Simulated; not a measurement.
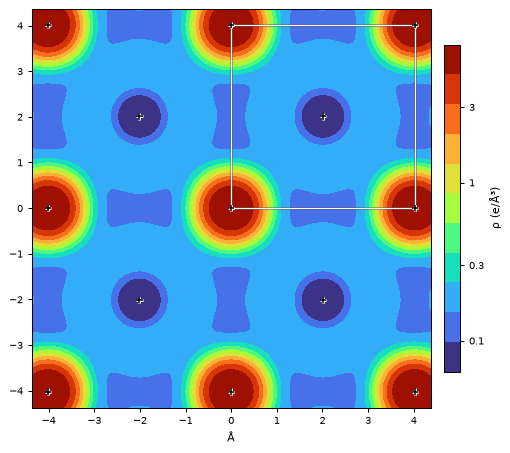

The valence electron density on a plane through atoms (crosses mark nuclei in the plane).

The calculation used Kohn-Sham DFT of a periodic cell, PBEsol with D3(BJ), built-in PAW.

Candidates:
A. ScAl3, a = 4.02 Å, b = 4.02 Å, c = 4.02 Å, α = 90.00°, β = 90.00°, γ = 90.00°. Space group Pm-3m; a structure from a database of computed crystals, not necessarily the ambient phase.
B. CrAgS2, a = 3.42 Å, b = 3.42 Å, c = 19.91 Å, α = 90.00°, β = 90.00°, γ = 120.00°. Space group R3m; spin-polarised.

### Which system is this?

Candidate A: ScAl3 on the (001) plane of the conventional cell, which holds Sc and Al. Sc–Al (2.84 Å): the density is about 0.19 e/Å³ at the midpoint.

Of two timed runs behind this (PBEsol+D3(BJ) cell relaxation), the shorter took 3.8 s of wall time and the longer 48 s, on 2 threads of Intel Xeon 6975P-C (Granite Rapids) or Intel Xeon Platinum 8259CL (Skylake/Cascade Lake). Shared hosts; development build.
